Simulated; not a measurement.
## Band-structure calculation, with input and output: Ti2O

Ti2O (P-3m1, 3 atoms in the cell), computed with DFT PBEsol, scalar-relativistic, plane waves, PAW, no spin polarisation.

The structure derives from an entry of the Crystallography Open Database. Figures and captions count atoms from 1; the log counts them from 0 in places.

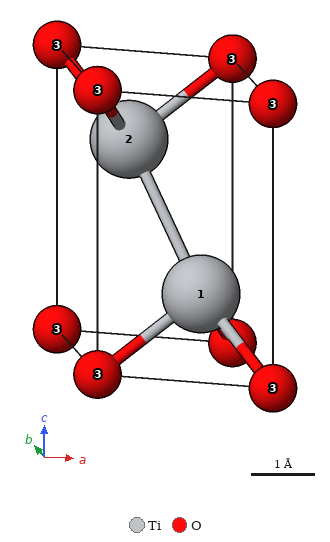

**Figure 1.** The structure (ball-and-stick view of the cell of the calculation, seen slightly off an axis; atoms are numbered from 1 in the order of the input). An atom can appear more than once, as a periodic image.

### Key numbers

- outcome: converged
- space group (tolerance 0.01 Å): P-3m1 (164)
- electrons treated: 30
- free energy: −5511.8248 eV
- Fermi energy: 15.552 eV
- gap on the k-point mesh: none (metallic)
- pressure: 0.00 GPa
- largest force (length of the vector): under 0.001 eV/Å
- hardware: 1 thread of Intel Xeon @ 2.50GHz (Skylake/Cascade Lake), 189 GiB of memory available, shared host
- wall time: 2.2 min
- peak memory: 0.71 GiB

### Input
```yaml
crystal:
  lattice:
    - [2.9529519787, 0.0, 0.0]
    - [-1.4764759893, 2.5573314297, 0.0]
    - [0.0, 0.0, 4.7237336581]
  atoms:
    - { symbol: Ti, position: [0.6666666667, 0.3333333333, 0.2626749709] }
    - { symbol: Ti, position: [0.3333333333, 0.6666666667, 0.7373250291] }
    - { symbol: O, position: [0.0, 0.0, 0.0] }
basis:
  ecutwfc: 420
kpoints:
  mp_grid: { grid: [18, 18, 10] }
  band_path:
    path:
      - [[0.0, 0.0, 0.0], [0.5, 0.0, 0.0], [0.33333333, 0.33333333, 0.0], [0.0, 0.0, 0.0], [0.0, 0.0, 0.5], [0.5, 0.0, 0.5], [0.33333333, 0.33333333, 0.5], [0.0, 0.0, 0.5]]
      - [[0.5, 0.0, 0.5], [0.5, 0.0, 0.0]]
      - [[0.33333333, 0.33333333, 0.5], [0.33333333, 0.33333333, 0.0]]
    npoints: 14
hamiltonian:
  xc: pbesol
scf:
  occupations: { method: gaussian, width: 0.1 }
  n_extra_bands: 7
output:
  forces: true
  stress: true
  eigenvalues: true
  populations: true
  dos: { projected: true, de: 0.02, nscf_kmesh: { grid: [27, 27, 15] } }
  bader: true
  write_density: true
  write_potential: true
  elf: true
  volumetric_format: npy
```

Launched with:
```bash
dft run input.yaml --threads 1 --pin off --max-ram 2560MiB --backend cpu --events-out ev --progress --plain --runs-dir out
```

### What the program printed
```
scf.n_extra_bands = 7 over 15 filled bands (N_el = 30.0): the run solves 22 bands
Engine: dft, x86_64-unknown-linux-gnu
Pseudopotentials: kind: paw
Pseudopotential: Ti, paw, valence charge 12, recommended cutoff 420 eV (normal), Ti.paw
Pseudopotential: O, paw, valence charge 6, recommended cutoff 420 eV (normal), O.paw
Functional definition: PBEsol
  exchange = pbesol_x
  correlation = pbesol_c
Crystal: 3 atoms, lattice volume = 35.672 Å³
Basis set: ecut = 420 eV, 687 PW (Γ), exchange–correlation on 40×40×64 points (8 copies of the dense FFT grid, shifted against one another)
Bands: 22, of which v1, the nominal top of the filled ones, is band 15 counted from 1 (14 counted from 0)
Symmetry: 12 space group operations
Space group: P-3m1 (ITA 164), of the structure as read, at distance tolerance 3.3e-5 Å
k-points: 330 of 3240
Non-local potential: Ti, projectors of the file, l = 0: 3, l = 1: 2, l = 2: 3, l = 3: 1
Non-local potential: O, projectors of the file, l = 0: 2, l = 1: 2, l = 2: 1
PAW form: soft (Blöchl's): semilocal exchange-correlation on the pseudo side does not see the compensation charge
PAW frozen core: Ti, regenerated for the run's functional, and the local potential with it (the file was generated under x = pbe(κ = 0.804, μ = 0.2195149727645171), c = pbe(β = 0.06672455060314922))
PAW frozen core: O, regenerated for the run's functional, and the local potential with it (the file was generated under x = pbe(κ = 0.804, μ = 0.2195149727645171), c = pbe(β = 0.06672455060314922))
PAW one-centre angular grid: Ti, 590 points (default); XC on 64 Gauss nodes
PAW one-centre angular grid: O, 110 points (default); XC on 64 Gauss nodes
Initial density: superposition of atomic densities (neutral atoms: chi_scale 0, normalization atom), corrected by the library's trained network
Initial wavefunctions: pseudopotential atomic-orbital guess
Functional: x = pbesol(κ = 0.804, μ = 0.12345679012345678), c = pbesol(β = 0.046)
SCF iter   1: F=—  HF=-5511.838794 eV  |F-HF|=—  |Δ(HF+E_count)|=         —  Δρ=1.35e-2  dr2=5.50e-2  ethr=1.77e-3  ⟨swp⟩=4.4  Hψ=29348  notcnv=0
preconditioner: auto → none  [metal: Δε(μ)=0.020 eV  Ē_g=8.844 eV  σ=0.100 eV  W_gap=0.11  n_scr=8 (ndim 8)  ℏωp=23.3 eV  f_vac=0.000  D(μ)=1.02/eV (n_scr^D=2)  sad-step TF]
SCF iter   2: F=—  HF=-5511.828697 eV  |F-HF|=—  |Δ(HF+E_count)|=   1.01e-2  Δρ=6.71e-3  dr2=1.80e-2  ethr=1.83e-4  ⟨swp⟩=2.0  Hψ=11716  notcnv=0  defer=443
SCF iter   3: F=—  HF=-5511.824909 eV  |F-HF|=—  |Δ(HF+E_count)|=   3.79e-3  Δρ=1.03e-3  dr2=4.74e-4  ethr=6.01e-5  ⟨swp⟩=2.0  Hψ=8668  notcnv=0  defer=443
SCF iter   4: F=—  HF=-5511.824826 eV  |F-HF|=—  |Δ(HF+E_count)|=   8.28e-5  Δρ=4.73e-4  dr2=1.27e-4  ethr=1.58e-6  ⟨swp⟩=2.0  Hψ=10849  notcnv=0  defer=443
SCF iter   5: F=—  HF=-5511.824793 eV  |F-HF|=—  |Δ(HF+E_count)|=   3.32e-5  Δρ=1.49e-4  dr2=1.02e-5  ethr=4.22e-7  ⟨swp⟩=2.3  Hψ=8642  notcnv=0  defer=443
SCF iter   6: F=—  HF=-5511.824765 eV  |F-HF|=—  |Δ(HF+E_count)|=   2.83e-5  Δρ=3.95e-5  dr2=8.84e-7  ethr=3.40e-8  ⟨swp⟩=2.6  Hψ=9923  notcnv=0  defer=443
SCF iter   7: F=-5511.824765 eV  HF=-5511.824765 eV  |F-HF|=9.12e-9  |Δ(HF+E_count)|=   1.37e-7  Δρ=6.77e-6  dr2=1.75e-8  ethr=3.33e-10  ⟨swp⟩=10.1  Hψ=42809  notcnv=0
SCF 1 converged in 7 iterations: F = -5511.824765 eV  dr2 = 1.75e-8
  greatest PAW one-centre occupation: 0.999 electrons in one spin orbital (limit 2), on the Ti atom at site 1 (counted from 0), in its partial waves of l = 0
```

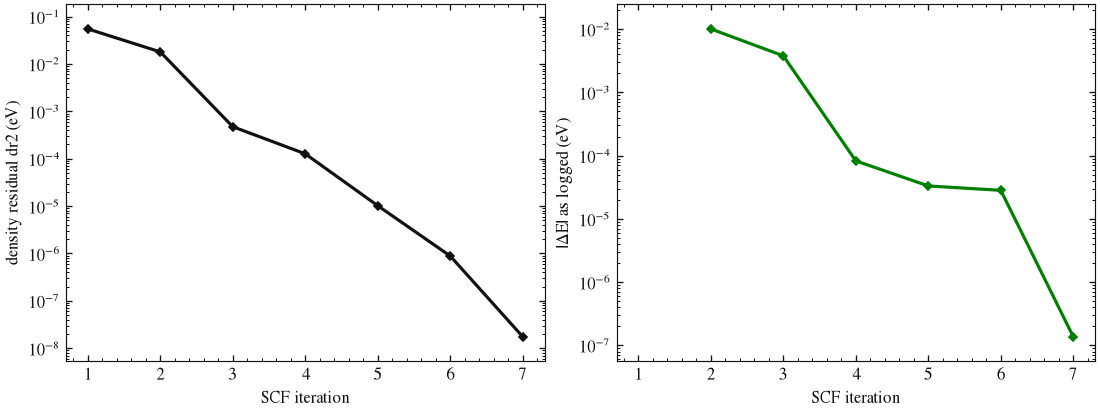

**Figure 2.** Convergence of the self-consistent field: density residual dr2 and size of the energy change against the SCF iteration. The residual falls at every step.

```
NSCF: frozen V_eff on 129 k-points
NSCF: frozen V_eff on 1027 k-points
SCF converged after 7 iterations
Free energy (F): -5511.824765 eV
Harris-Foulkes:  -5511.824765 eV  (|F-HF|=9.12e-9)
Internal energy: -5511.819575 eV  (E = F + TS)
E sigma→0 (E₀):  -5511.822170 eV
Entropy (-TS):   -0.005190 eV (-1.730 meV/atom)
Fermi energy:    15.552431 eV
--- Per-component energies (eV) ---
  E_band       = -253.218424
  E_kinetic    = 723.923570
  E_local      = -1749.105290  (includes V_loc(G=0)·N_el)
  E_nonlocal   = 65.874852
  E_hartree    = 710.996279
  E_xc         = -268.598208
  E_vxc        = -339.734300  (∫ρ·V_xc dr)
  E_paw        = -2197.171304  (= ΣΔE_a)
  E_vpaw       = -376.170270  (= ΣTr[D̂ρ^β])
  E_aug_tail   = 0.002585  (compensation charges beyond the density's cutoff)
  E_ewald      = -2798.056115
  E_core_change = 0.314057  (= ΣΔE_core)
  E_smearing   = -0.005190  (= −TS)
  E_closure    = -0.000000  (closes the sum)
  Σ components = -5511.824765   (vs F -5511.824765, Δ=0.00e0)
--- Forces (eV/Å), atoms counted from 1 ---
  atom   1  Ti     0.00000000     0.00000000     0.00013111
  atom   2  Ti    -0.00000000    -0.00000000    -0.00013111
  atom   3  O     -0.00000000    -0.00000000     0.00000000
  max |Σ_I F_I| component: 2.31e-18 eV/Å
--- Stress (GPa, compression-positive) ---
       -0.003709       0.000000      -0.000000
        0.000000      -0.003709      -0.000000
       -0.000000      -0.000000       0.007548
  P = ⅓ Tr σ = 0.0000 GPa (0.000 kbar)
--- Band table (eV; the first three rows and the last of 330) ---
  k-point 0: bands = ["-41.3741", "-41.2351", "-18.1765", "-17.4812", "-17.4812", "-17.3915", "-17.3915", "-17.3644", "-5.6692", "7.6528", "9.1923", "9.1923", "11.9011", "15.5408", "15.7488", "16.1257", "16.1257", "16.5961", "16.5961", "16.7510", "16.7510", "19.6571"]
  k-point 1: bands = ["-41.3709", "-41.2384", "-18.1577", "-17.4795", "-17.4795", "-17.3933", "-17.3933", "-17.3856", "-5.6630", "7.6110", "9.1858", "9.1858", "12.0195", "15.3038", "15.9899", "16.0823", "16.0823", "16.5404", "16.5404", "16.9341", "16.9341", "19.5663"]
  k-point 2: bands = ["-41.3618", "-41.2477", "-18.1031", "-17.4745", "-17.4745", "-17.4466", "-17.3982", "-17.3982", "-5.6468", "7.5085", "9.1692", "9.1692", "12.3481", "14.9981", "15.9368", "15.9368", "16.2953", "16.6730", "16.6730", "17.1880", "17.1880", "19.3090"]
  k-point 329: bands = ["-41.2197", "-41.2197", "-17.9308", "-17.9308", "-17.8559", "-17.8164", "-17.4719", "-17.4719", "-5.1887", "7.7082", "7.7082", "8.4915", "14.2899", "14.8180", "14.8180", "16.6356", "16.6356", "16.8772", "18.4744", "18.4744", "18.7810", "19.1200"]
--- Löwdin populations: 3 sites ---
  site symbol       q [e]
     0     Ti     11.5394
     1     Ti     11.5394
     2      O      6.6687
  spilling = 0.008418 (of n_electrons = 30.000000)
--- Bader charges: 3 sites ---
  site symbol  charge [e]  shift [e]
     0     Ti      0.7147     0.0001
     1     Ti      0.7148     0.0001
     2      O     -1.4295     0.0002
  estimated error of the sums over rays = 7.3e-4 e
```

### File bader_charges.tsv
```
# site	symbol	x_ang	y_ang	z_ang	partial_charge_e	electrons	volume_ang3	relative_density_drop	shared_charge_e	partial_wave_shift_e
# quadrature_error_electrons = 7.3e-4
0	Ti	1.4765	0.8524	1.2408	0.71473	21.28527	12.88	-	0.71473	0.00009
1	Ti	0.0000	1.7049	3.4829	0.71475	21.28525	12.88	-	0.71475	0.00009
2	O	0.0000	0.0000	0.0000	-1.42949	9.42949	9.91	-	-1.42949	0.00017
```

### File populations.tsv
```
# site	symbol	l	j	q
# orbitals = lowdin
# n_electrons = 30.000000
# spilling = 0.008418
0	Ti	0_3S	-	1.917466
0	Ti	0_4S	-	0.705555
0	Ti	1_3P	-	5.989398
0	Ti	2_3D	-	2.926957
1	Ti	0_3S	-	1.917466
1	Ti	0_4S	-	0.705555
1	Ti	1_3P	-	5.989398
1	Ti	2_3D	-	2.926957
2	O	0_2S	-	1.730935
2	O	1_2P	-	4.937788
```

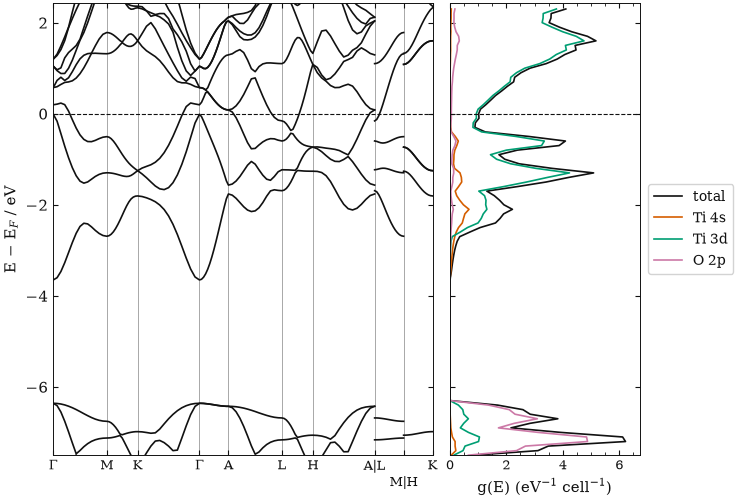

**Figure 3.** Band structure along Γ–M–K–Γ–A–L–H–A|L–M|H–K and density of states (projected on Löwdin-orthogonalised atomic shells), with energies from the Fermi level. Bands cross the Fermi level: a metal at this level of theory.

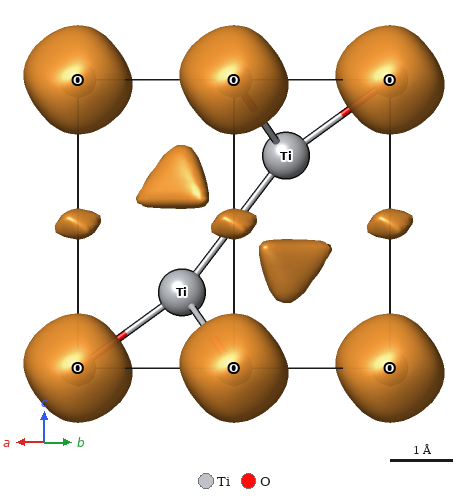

**Figure 4.** Isosurface of the electron localisation function at 0.6 (orange), seen along [110]. Core shells and regions of very low density are left out. Sticks mark near contacts. The outline is the cell set on symmetry axes. Profiles from the grid: Ti–O (2.11 Å): the ELF is about 0.10 at the midpoint (a polar contact without a shared pair, in a metal). Ti–Ti (2.82 Å): the ELF is about 0.30 at the midpoint (no localised pair between them). The plotted fields are those of the smooth pseudo-waves, so they aren't physical inside the PAW spheres.

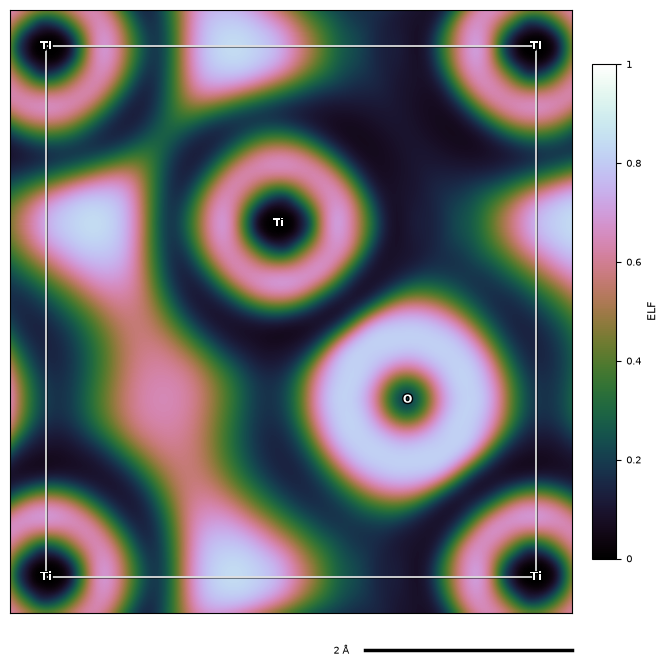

**Figure 5.** ELF on the (110) plane of the conventional cell. Ti–O (2.11 Å): the ELF is about 0.10 at the midpoint (a polar contact without a shared pair, in a metal). Ti–Ti (2.82 Å): the ELF is about 0.30 at the midpoint (no localised pair between them).  The strong features right at Ti lie inside the PAW spheres (semicore, d or f shells) and say nothing about bonding.
